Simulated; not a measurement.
Density-of-states calculation of WB2

The run: density-of-states calculation of WB2 (P6/mmm, 3 atoms in the cell). Method and program: DFT PBE0 + D4, scalar-relativistic, plane waves, PAW, no spin polarisation.

The structure derives from an entry of the Crystallography Open Database. Figures and captions count atoms from 1; the log counts them from 0 in places.

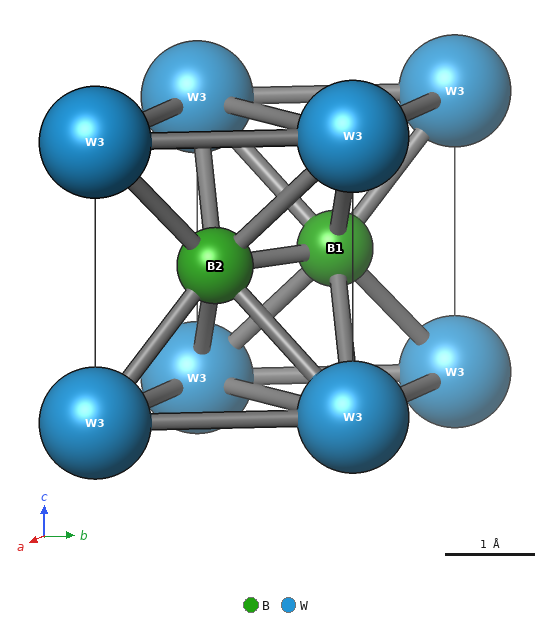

*The structure (ball-and-stick view of the cell of the calculation, seen slightly off an axis; atoms are numbered from 1 in the order of the input). An atom can appear more than once, as a periodic image.*

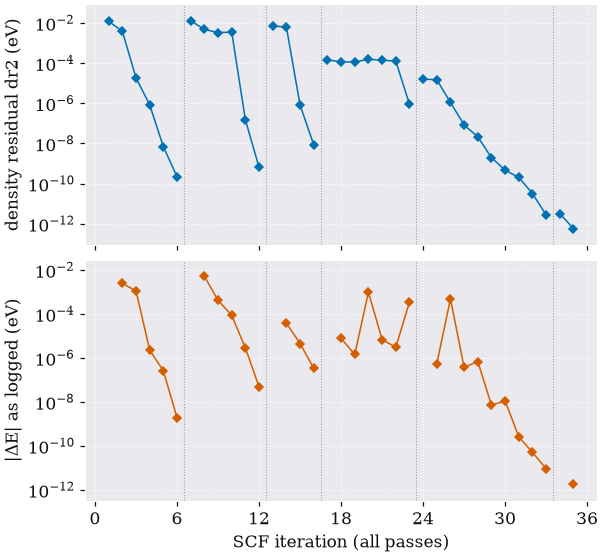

*Convergence of the self-consistent field: density residual dr2 and size of the energy change against the SCF iteration. The run starts with a semilocal functional; after that each stretch between dotted lines is one SCF of the hybrid functional between two exact rebuilds of the exchange operator by the outer loop. Early passes are stopped at a loose threshold.*

The 6 passes take 2 to 10 iterations each, 35 in all.

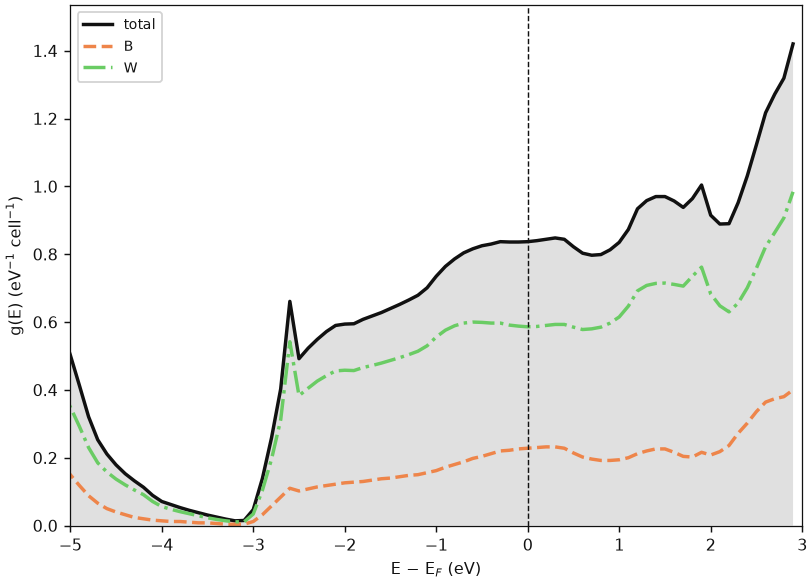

*Density of states (projected on Löwdin-orthogonalised atomic shells), with energies from the Fermi level.*

There are states at the Fermi level: a metal at this level of theory.

The input and output of the run follow.

## Input
```yaml
crystal:
  lattice:
    - [2.9329958584, 0.0, 0.0]
    - [-1.4664979292, 2.5400489226, 0.0]
    - [0.0, 0.0, 3.2336311512]
  atoms:
    - { symbol: B, position: [0.3333333333, 0.6666666667, 0.5] }
    - { symbol: B, position: [0.6666666667, 0.3333333333, 0.5] }
    - { symbol: W, position: [0.0, 0.0, 0.0] }
basis:
  ecutwfc: 420
  ecutrho_ratio: 4
kpoints:
  mp_grid: { grid: [8, 8, 6] }
hamiltonian:
  xc: pbe0
  dispersion: d4
scf:
  occupations: { method: gaussian, width: 0.05 }
  n_extra_bands: 10
output:
  forces: true
  stress: true
  eigenvalues: true
  populations: true
  dos: { projected: true, de: 0.02 }
```

Run as:
```bash
dft run input.yaml --threads 4 --pin off --max-ram 8192MiB --backend cpu --events-out ev --progress --plain --runs-dir out
```

## What the program printed
```
Warning: output.stress: scf.convergence.dr2_threshold = 1e-7 eV (the SCF's general default) is looser than the 3e-10 eV advised for a printed stress (1e-10 eV for each atom of the cell: 3). What an SCF threshold leaves in a stress goes as its square root, and in the free energy as the threshold itself, and one threshold admits the most on a small cell: of the crystals measured, under no hybrid functional and no lock of the moments, on runs that ended without the residual-converged pass, on stresses that held no estimate of that error, the worst erred by over 100 MPa in a component at 1e-7 eV an atom and by under 5 at 1e-10. Set scf.convergence.dr2_threshold to 3e-10 eV or tighter. The threshold is an SCF's pass mark: one that does not reach it within its budget of iterations ends unconverged, or closes short of it on a stop that the run arms, and scf.convergence.dr2_threshold's page says what that costs each kind of run
Warning: output.stress: scf.exx.energy_threshold = 1e-6 eV is looser than the 3e-8 eV advised for a stress under a hybrid functional (1e-8 eV for each atom of the cell: 3). Every SCF of the exchange loop can meet its threshold on dr2 while the loop round them stops early: no threshold on dr2 bounds what that leaves in the stress. Set scf.exx.energy_threshold to 3e-8 eV or tighter. The threshold is the loop's pass mark: a loop that does not reach it within its budget of cycles ends unconverged, and scf.exx.energy_threshold's page has the law
scf.n_extra_bands = 10 over 10 filled bands (N_el = 20.0): the run solves 20 bands
Engine: dft, aarch64-unknown-linux-gnu
Pseudopotentials: kind: paw
Pseudopotential: B, paw, valence charge 3, recommended cutoff 420 eV (normal), B.paw
Pseudopotential: W, paw, valence charge 14, recommended cutoff 420 eV (normal), W.paw
Functional definition: PBE0
  parameter a = 0.25
  parameter kappa = 0.804
  parameter beta = 0.06672455060314922
  exchange = (1 - a)*pbe_x(kappa = kappa, mu = beta*pi^2/3) + a*exact_x
  correlation = pbe_c(beta = beta)
Crystal: 3 atoms, lattice volume = 24.090 Å³
Basis set: ecut = 420 eV, 455 PW (Γ), exchange–correlation on 40×40×48 points (8 copies of the dense FFT grid, shifted against one another)
Bands: 20, of which v1, the nominal top of the filled ones, is band 10 counted from 1 (9 counted from 0)
Symmetry: 24 space group operations
Space group: P6/mmm (ITA 191), of the structure as read, at distance tolerance 2.9e-5 Å
k-points: 40 of 384
Non-local potential: B, projectors of the file, l = 0: 2, l = 1: 2, l = 2: 1
Non-local potential: W, projectors of the file, l = 0: 3, l = 1: 2, l = 2: 2, l = 3: 1
PAW form: soft (Blöchl's): semilocal exchange-correlation on the pseudo side does not see the compensation charge
PAW frozen core: B, regenerated for the run's functional, and the local potential with it (the file was generated under x = pbe(κ = 0.804, μ = 0.2195149727645171), c = pbe(β = 0.06672455060314922))
PAW frozen core: W, regenerated for the run's functional, and the local potential with it (the file was generated under x = pbe(κ = 0.804, μ = 0.2195149727645171), c = pbe(β = 0.06672455060314922))
PAW one-centre angular grid: B, 110 points (default); XC on 64 Gauss nodes
PAW one-centre angular grid: W, 590 points (default); XC on 64 Gauss nodes
Initial density: superposition of atomic densities (neutral atoms: chi_scale 0, normalization atom), corrected by the library's trained network
Initial wavefunctions: pseudopotential atomic-orbital guess
Functional: x = pbe(κ = 0.804, μ = 0.2195149727645171), c = pbe(β = 0.06672455060314922), warm-up for x = 0.75 pbe(κ = 0.804, μ = 0.2195149727645171) + 0.25 exact, c = pbe(β = 0.06672455060314922)
SCF iter   1: F=—  HF=-10698.059655 eV  |F-HF|=—  |Δ(HF+E_count)|=         —  Δρ=6.97e-3  dr2=1.20e-2  ethr=1.77e-3  ⟨swp⟩=6.5  Hψ=3340  notcnv=0
preconditioner: auto → none  [metal: Δε(μ)=0.005 eV  Ē_g=15.824 eV  σ=0.050 eV  W_gap=0.06  n_scr=8 (ndim 8)  ℏωp=26.2 eV  f_vac=0.000  D(μ)=2.68/eV (n_scr^D=28)  sad-step TF]
SCF iter   2: F=—  HF=-10698.057200 eV  |F-HF|=—  |Δ(HF+E_count)|=   2.45e-3  Δρ=3.83e-3  dr2=3.91e-3  ethr=6.02e-5  ⟨swp⟩=2.2  Hψ=1312  notcnv=0  defer=5
iter 3 solved again at ethr=9.11e-8 eV; its pass at ethr=1.96e-5 eV (dr2=1.82e-5 eV) is discarded
SCF iter   3: F=—  HF=-10698.056084 eV  |F-HF|=—  |Δ(HF+E_count)|=   1.12e-3  Δρ=3.66e-4  dr2=1.86e-5  ethr=9.11e-8  ⟨swp⟩=3.0  Hψ=3052  notcnv=0
SCF iter   4: F=—  HF=-10698.056082 eV  |F-HF|=—  |Δ(HF+E_count)|=   2.30e-6  Δρ=6.00e-5  dr2=8.42e-7  ethr=9.11e-8  ⟨swp⟩=2.0  Hψ=1213  notcnv=0
SCF iter   5: F=—  HF=-10698.056082 eV  |F-HF|=—  |Δ(HF+E_count)|=   2.60e-7  Δρ=8.38e-6  dr2=6.91e-9  ethr=4.21e-9  ⟨swp⟩=2.8  Hψ=1291  notcnv=0
SCF iter   6: F=-10698.056082 eV  HF=-10698.056082 eV  |F-HF|=6.37e-11  |Δ(HF+E_count)|=   1.89e-9  Δρ=1.25e-6  dr2=2.21e-10  ethr=3.45e-11  ⟨swp⟩=3.0  Hψ=1517  notcnv=0
SCF 1 converged in 6 iterations: F = -10698.056082 eV  dr2 = 2.21e-10
  greatest PAW one-centre occupation: 0.999 electrons in one spin orbital (limit 2), on the W atom at site 2 (counted from 0), in its partial waves of l = 0
Initial density: handed on by an earlier stage of this run
Initial wavefunctions: those handed on with the density
Functional: x = 0.75 pbe(κ = 0.804, μ = 0.2195149727645171) + 0.25 exact, c = pbe(β = 0.06672455060314922)
Frozen-core exchange: fock
iter 1 solved again at ethr=4.62e-5 eV; its pass at ethr=1.00e-1 eV (dr2=9.25e-3 eV) is discarded
SCF iter   1: F=—  HF=-10696.753106 eV  |F-HF|=—  |Δ(HF+E_count)|=         —  Δρ=7.11e-3  dr2=1.30e-2  ethr=4.62e-5  ⟨swp⟩=4.2  Hψ=3670  notcnv=0
preconditioner: auto → none  [metal: Δε(μ)=0.043 eV  Ē_g=18.359 eV  σ=0.050 eV  W_gap=0.46  n_scr=8 (ndim 8)  ℏωp=26.2 eV  f_vac=0.000  D(μ)=0.76/eV (n_scr^D=2)]
SCF iter   2: F=—  HF=-10696.747931 eV  |F-HF|=—  |Δ(HF+E_count)|=   5.18e-3  Δρ=2.38e-3  dr2=4.78e-3  ethr=4.62e-5  ⟨swp⟩=3.0  Hψ=1654  notcnv=0
SCF iter   3: F=—  HF=-10696.747508 eV  |F-HF|=—  |Δ(HF+E_count)|=   4.23e-4  Δρ=8.47e-4  dr2=3.34e-3  ethr=4.78e-6  ⟨swp⟩=3.0  Hψ=1420  notcnv=0
SCF iter   4: F=—  HF=-10696.747422 eV  |F-HF|=—  |Δ(HF+E_count)|=   8.64e-5  Δρ=2.92e-4  dr2=3.50e-3  ethr=1.38e-6  ⟨swp⟩=2.5  Hψ=1236  notcnv=0
SCF iter   5: F=—  HF=-10696.747419 eV  |F-HF|=—  |Δ(HF+E_count)|=   2.86e-6  Δρ=4.54e-5  dr2=1.52e-7  ethr=3.69e-8  ⟨swp⟩=2.4  Hψ=1502  notcnv=0
SCF iter   6: F=-10696.747419 eV  HF=-10696.747419 eV  |F-HF|=1.26e-8  |Δ(HF+E_count)|=   4.84e-8  Δρ=3.58e-6  dr2=6.56e-10  ethr=7.59e-10  ⟨swp⟩=3.3  Hψ=1792  notcnv=0  defer=2
SCF 2 converged in 6 iterations: F = -10696.747419 eV  dr2 = 6.56e-10
  greatest PAW one-centre occupation: 0.998 electrons in one spin orbital (limit 2), on the W atom at site 2 (counted from 0), in its partial waves of l = 0
hybrid outer 1: dexx = +4.995e-3 eV, tail = 7.61e-3 eV
Frozen-core exchange: fock
SCF iter   1: F=—  HF=-10696.753663 eV  |F-HF|=—  |Δ(HF+E_count)|=         —  Δρ=5.98e-4  dr2=7.09e-3  ethr=1.90e-4  ⟨swp⟩=2.4  Hψ=1618  notcnv=0
preconditioner: auto → none  [metal: Δε(μ)=0.038 eV  Ē_g=18.351 eV  σ=0.050 eV  W_gap=0.40  n_scr=8 (ndim 8)  ℏωp=26.2 eV  f_vac=0.000  D(μ)=0.60/eV (n_scr^D=2)]
SCF iter   2: F=—  HF=-10696.753625 eV  |F-HF|=—  |Δ(HF+E_count)|=   3.80e-5  Δρ=2.21e-4  dr2=6.23e-3  ethr=5.16e-7  ⟨swp⟩=3.0  Hψ=1372  notcnv=0
SCF iter   3: F=—  HF=-10696.753621 eV  |F-HF|=—  |Δ(HF+E_count)|=   4.53e-6  Δρ=9.49e-5  dr2=8.21e-7  ethr=7.24e-8  ⟨swp⟩=2.4  Hψ=1235  notcnv=0
SCF iter   4: F=-10696.753620 eV  HF=-10696.753620 eV  |F-HF|=3.66e-9  |Δ(HF+E_count)|=   3.44e-7  Δρ=1.08e-5  dr2=8.60e-9  ethr=4.11e-9  ⟨swp⟩=2.1  Hψ=1562  notcnv=0
SCF 3 converged in 4 iterations: F = -10696.753620 eV  dr2 = 8.60e-9
  Residual-converged pass: ⟨swp⟩=3.3  Hψ=1628  notcnv=0  max |occ|·‖R‖ = 2.4e-6 eV (tolerance 2.4e-6 eV)  dr2=8.36e-9  dr2_onsite=1.76e-9  max |Δocc| = 2.8e-10
hybrid outer 2: dexx = +1.699e-3 eV, tail = 1.53e-2 eV, Δε = 1.37e-1 eV (about 4.82e-1 eV left of the loop's levels)
Frozen-core exchange: fock
SCF iter   1: F=—  HF=-10696.757198 eV  |F-HF|=—  |Δ(HF+E_count)|=         —  Δρ=3.16e-4  dr2=1.43e-4  ethr=3.21e-4  ⟨swp⟩=2.0  Hψ=1601  notcnv=0
preconditioner: auto → none  [insulator: Δε(μ)=0.327 eV  Ē_g=18.352 eV  σ=0.050 eV  W_gap=0.84  n_scr=8 (ndim 8)  ℏωp=26.2 eV  f_vac=0.000  D(μ)=0.23/eV (n_scr^D=0)]
SCF iter   2: F=—  HF=-10696.757191 eV  |F-HF|=—  |Δ(HF+E_count)|=   7.77e-6  Δρ=1.49e-4  dr2=1.17e-4  ethr=1.37e-7  ⟨swp⟩=2.8  Hψ=1279  notcnv=0
SCF iter   3: F=—  HF=-10696.757189 eV  |F-HF|=—  |Δ(HF+E_count)|=   1.44e-6  Δρ=6.86e-5  dr2=1.13e-4  ethr=2.22e-8  ⟨swp⟩=2.1  Hψ=1220  notcnv=0
SCF iter   4: F=—  HF=-10696.758165 eV  |F-HF|=—  |Δ(HF+E_count)|=   9.76e-4  Δρ=3.77e-4  dr2=1.58e-4  ethr=1.97e-9  ⟨swp⟩=3.3  Hψ=1574  notcnv=0  defer=2
SCF iter   5: F=—  HF=-10696.758158 eV  |F-HF|=—  |Δ(HF+E_count)|=   6.84e-6  Δρ=2.40e-4  dr2=1.39e-4  ethr=1.97e-9  ⟨swp⟩=3.0  Hψ=1631  notcnv=0
SCF iter   6: F=—  HF=-10696.758155 eV  |F-HF|=—  |Δ(HF+E_count)|=   3.04e-6  Δρ=3.12e-5  dr2=1.28e-4  ethr=1.97e-9  ⟨swp⟩=3.0  Hψ=1639  notcnv=0
SCF iter   7: F=-10696.758494 eV  HF=-10696.758494 eV  |F-HF|=4.50e-7  |Δ(HF+E_count)|=   3.39e-4  Δρ=7.12e-5  dr2=9.17e-7  ethr=6.16e-10  ⟨swp⟩=3.4  Hψ=1968  notcnv=0  defer=1
SCF 4 stopped early in 7 iterations: F = -10696.758494 eV  dr2 = 9.17e-7
hybrid outer 3: dexx = +1.596e-3 eV, tail = 9.65e-2 eV, Δε = 2.93e-1 eV (about 9.91e-3 eV left of the loop's levels)
Frozen-core exchange: fock
SCF iter   1: F=—  HF=-10696.758008 eV  |F-HF|=—  |Δ(HF+E_count)|=         —  Δρ=8.10e-5  dr2=1.60e-5  ethr=4.82e-8  ⟨swp⟩=3.4  Hψ=1698  notcnv=0
preconditioner: auto → none  [insulator: Δε(μ)=0.324 eV  Ē_g=18.353 eV  σ=0.050 eV  W_gap=0.83  n_scr=8 (ndim 8)  ℏωp=26.2 eV  f_vac=0.000  D(μ)=0.22/eV (n_scr^D=0)]
SCF iter   2: F=—  HF=-10696.758008 eV  |F-HF|=—  |Δ(HF+E_count)|=   5.48e-7  Δρ=2.41e-5  dr2=1.49e-5  ethr=7.12e-9  ⟨swp⟩=2.1  Hψ=1209  notcnv=0
SCF iter   3: F=—  HF=-10696.758495 eV  |F-HF|=—  |Δ(HF+E_count)|=   4.87e-4  Δρ=6.48e-5  dr2=1.11e-6  ethr=2.27e-10  ⟨swp⟩=4.0  Hψ=1838  notcnv=0
SCF iter   4: F=—  HF=-10696.758495 eV  |F-HF|=—  |Δ(HF+E_count)|=   3.73e-7  Δρ=2.13e-6  dr2=8.33e-8  ethr=2.27e-10  ⟨swp⟩=3.0  Hψ=1620  notcnv=0
SCF iter   5: F=—  HF=-10696.758495 eV  |F-HF|=—  |Δ(HF+E_count)|=   6.87e-7  Δρ=9.31e-6  dr2=2.16e-8  ethr=1.86e-12  ⟨swp⟩=4.0  Hψ=2390  notcnv=0
SCF iter   6: F=—  HF=-10696.758495 eV  |F-HF|=—  |Δ(HF+E_count)|=   7.17e-9  Δρ=3.01e-7  dr2=1.96e-9  ethr=1.86e-12  ⟨swp⟩=3.3  Hψ=1625  notcnv=0
Mixer restart at iter 6: flushing history
SCF iter   7: F=—  HF=-10696.758495 eV  |F-HF|=—  |Δ(HF+E_count)|=   1.11e-8  Δρ=1.46e-6  dr2=4.67e-10  ethr=1.00e-12  ⟨swp⟩=3.0  Hψ=1611  notcnv=0
SCF iter   8: F=—  HF=-10696.758495 eV  |F-HF|=—  |Δ(HF+E_count)|=  2.58e-10  Δρ=7.31e-7  dr2=2.03e-10  ethr=1.00e-12  ⟨swp⟩=3.0  Hψ=1515  notcnv=0
SCF iter   9: F=—  HF=-10696.758495 eV  |F-HF|=—  |Δ(HF+E_count)|=  5.09e-11  Δρ=2.97e-7  dr2=3.23e-11  ethr=1.00e-12  ⟨swp⟩=2.8  Hψ=1276  notcnv=0
SCF iter  10: F=-10696.758495 eV  HF=-10696.758495 eV  |F-HF|=5.46e-12  |Δ(HF+E_count)|=  9.09e-12  Δρ=9.77e-8  dr2=2.76e-12  ethr=1.00e-12  ⟨swp⟩=2.0  Hψ=1206  notcnv=0
SCF 5 converged in 10 iterations: F = -10696.758495 eV  dr2 = 2.76e-12
  Residual-converged pass: ⟨swp⟩=3.6  Hψ=1641  notcnv=0  max |occ|·‖R‖ = 1.0e-8 eV (tolerance 1.0e-8 eV)  dr2=2.74e-12  dr2_onsite=8.13e-14  max |Δocc| = 2.2e-16
hybrid outer 4: dexx = +4.246e-8 eV, tail = 7.45e-6 eV, Δε = 4.24e-3 eV (about 1.39e-4 eV left of the loop's levels)
Frozen-core exchange: fock
SCF iter   1: F=—  HF=-10696.758495 eV  |F-HF|=—  |Δ(HF+E_count)|=         —  Δρ=1.36e-7  dr2=3.19e-12  ethr=6.67e-10  ⟨swp⟩=4.4  Hψ=1720  notcnv=0
preconditioner: auto → none  [insulator: Δε(μ)=0.324 eV  Ē_g=18.354 eV  σ=0.050 eV  W_gap=0.83  n_scr=8 (ndim 8)  ℏωp=26.2 eV  f_vac=0.000  D(μ)=0.22/eV (n_scr^D=0)]
SCF iter   2: F=-10696.758495 eV  HF=-10696.758495 eV  |F-HF|=3.64e-12  |Δ(HF+E_count)|=  1.82e-12  Δρ=6.19e-8  dr2=5.83e-13  ethr=1.00e-12  ⟨swp⟩=2.0  Hψ=1206  notcnv=0
SCF 6 converged in 2 iterations: F = -10696.758495 eV  dr2 = 5.83e-13
  Residual-converged pass: ⟨swp⟩=1.0  Hψ=801  notcnv=0  max |occ|·‖R‖ = 2.3e-6 eV (tolerance 2.4e-6 eV)  dr2=5.83e-13  dr2_onsite=3.04e-14  max |Δocc| = 2.3e-27
hybrid outer 5: dexx = +9.554e-13 eV, tail = 1.49e-12 eV, Δε = 4.33e-6 eV (about 1.50e-6 eV left of the loop's levels), ΔF = 1.67e-16 eV/Å (tail 1.46e-5)
hybrid SCF converged: 5 outer / 29 inner (+6 warm-up), last move |dexx| = 9.55e-13 eV, tail = 1.49e-12 eV
Stability not checked: this state was not tested for a lower state beside it, because the functional holds exact exchange (a hybrid, or Hartree-Fock), whose exchange loop this test does not read (fock_operator; see scf.lower_state_search)
Free energy (F): -10696.758495 eV
Frozen-core exchange: fock
Harris-Foulkes:  -10696.758495 eV  (|F-HF|=3.64e-12)
Internal energy: -10696.758219 eV  (E = F + TS)
E sigma→0 (E₀):  -10696.758357 eV
Entropy (-TS):   -0.000276 eV (-0.092 meV/atom)
Fermi energy:    22.745200 eV
--- Per-component energies (eV) ---
  E_band       = -59.278713
  E_kinetic    = 564.978901
  E_local      = -623.487417  (includes V_loc(G=0)·N_el)
  E_nonlocal   = 23.887731
  E_hartree    = 236.136161
  E_xc         = -260.476950
  E_vxc        = -249.860996  (∫ρ·V_xc dr)
  E_exx        = -60.488185  (= α·E_x^exact, valence–valence)
  E_paw        = -8734.717188  (= ΣΔE_a)
  E_vpaw       = -126.092816  (= ΣTr[D̂ρ^β])
  E_aug_tail   = -0.000058  (compensation charges beyond the density's cutoff)
  E_ewald      = -1838.180373
  E_disp       = -1.444998  (pairwise vdW)
  E_core_change = -2.965843  (= ΣΔE_core)
  E_smearing   = -0.000276  (= −TS)
  E_closure    = 0.000000  (closes the sum)
  Σ components = -10696.758495   (vs F -10696.758495, Δ=-1.82e-12)
--- Forces (eV/Å), atoms counted from 1 ---
  atom   1  B      0.00000000    -0.00000000    -0.00000000
  atom   2  B     -0.00000000     0.00000000     0.00000000
  atom   3  W     -0.00000000    -0.00000000     0.00000000
  max |Σ_I F_I| component: 5.55e-17 eV/Å
--- Stress (GPa, compression-positive) ---
       23.640405       0.000000      -0.000000
       -0.000000      23.640405      -0.000000
       -0.000000      -0.000000      18.119256
  P = ⅓ Tr σ = 21.8000 GPa (218.000 kbar)
--- Band table (eV; the first three rows and the last of 40) ---
  k-point 0: bands = ["-56.7125", "-19.8191", "-19.2858", "-19.2858", "3.5682", "15.1533", "16.0650", "16.0650", "17.0606", "23.7943", "23.7943", "26.2726", "26.2726", "27.8169", "27.8169", "28.8473", "32.3807", "32.5402", "40.3091", "40.3091"]
  k-point 1: bands = ["-56.7101", "-19.8982", "-19.2772", "-19.2772", "4.1230", "13.5704", "16.4558", "16.4558", "18.3466", "21.8008", "21.8008", "24.9937", "24.9937", "28.6295", "30.1922", "30.1922", "32.5824", "33.8157", "41.8197", "42.0065"]
  k-point 2: bands = ["-56.7056", "-20.0520", "-19.2653", "-19.2653", "5.5857", "11.1211", "17.6214", "17.6214", "20.1015", "20.1015", "20.2744", "22.1018", "22.1018", "28.2597", "32.9240", "34.0450", "34.0450", "36.4007", "37.3723", "45.8182"]
  k-point 39: bands = ["-56.6321", "-19.9886", "-19.9199", "-19.7474", "8.4985", "9.8851", "13.6146", "15.1025", "15.9958", "24.9336", "27.7453", "27.9897", "28.4202", "29.0094", "30.0039", "32.1009", "35.0562", "36.7157", "39.7847", "41.3653"]
--- Löwdin populations: 3 sites ---
  site symbol       q [e]
     0      B      3.3624
     1      B      3.3624
     2      W     13.2030
  spilling = 0.003606 (of n_electrons = 20.000000)
```

## File populations.tsv
```
# site	symbol	l	j	q
# orbitals = lowdin
# n_electrons = 20.000000
# spilling = 0.003606
0	B	0_2S	-	0.654551
0	B	1_2P	-	2.707878
1	B	0_2S	-	0.654551
1	B	1_2P	-	2.707878
2	W	0_5S	-	1.929482
2	W	0_6S	-	0.335495
2	W	1_5P	-	5.984393
2	W	2_5D	-	4.953650
```

## Summary

| quantity | value |
| --- | --- |
| outcome | converged |
| space group (tolerance 0.01 Å) | P6/mmm (191) |
| electrons treated | 20 |
| free energy | −10696.7585 eV |
| dispersion energy | −1.4450 eV |
| Fermi energy | 22.745 eV |
| gap on the k-point mesh | none (metallic) |
| pressure | 21.80 GPa |
| largest force (length of the vector) | under 0.001 eV/Å |
| hardware | 4 threads of Arm Neoverse V1, 24 GiB of memory available, shared host |
| wall time | 17 s (CPU time 60 s) |
| peak memory | 1.4 GiB |

The program warns: the exchange loop's threshold is looser than advised for the stress; the SCF threshold is looser than advised for the printed stress. Spin–orbit coupling is left out, which matters for W. The cell is under a pressure of 22 GPa at this level, so it is not at its volume of zero pressure.
